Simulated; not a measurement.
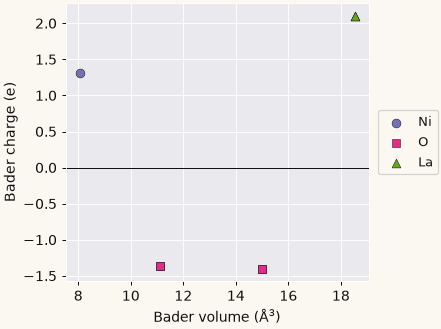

Bader charges of the atoms (positive: electrons lost), against the volumes of their basins. System: La2NiO4, space group I4/mmm, 7 atoms in the cell, a database entry, rescaled. Method: DFT with r2SCAN, PAW plane waves, Ueff = 4.7 eV on Ni d, spin-polarised, 6×6×6 k mesh, 500 eV cutoff, Fermi-Dirac smearing of 0.1 eV.

The Bader charges are La +2.11 e, Ni +1.32 e and O −1.38 e. Summed over the cell, La gives up most (4.2 e) and O takes most (5.5 e). La has the largest basins, 18.5 Å³ on average, and Ni the smallest, 8.1 Å³.

The atoms aren't at rest in this cell (largest force 0.7 eV/Å), so the relaxed material can differ.

Time and hardware: the run behind this (7 atoms in its input) took 6.5 min (wall time) on one thread (processor not recorded). The program was a development build.
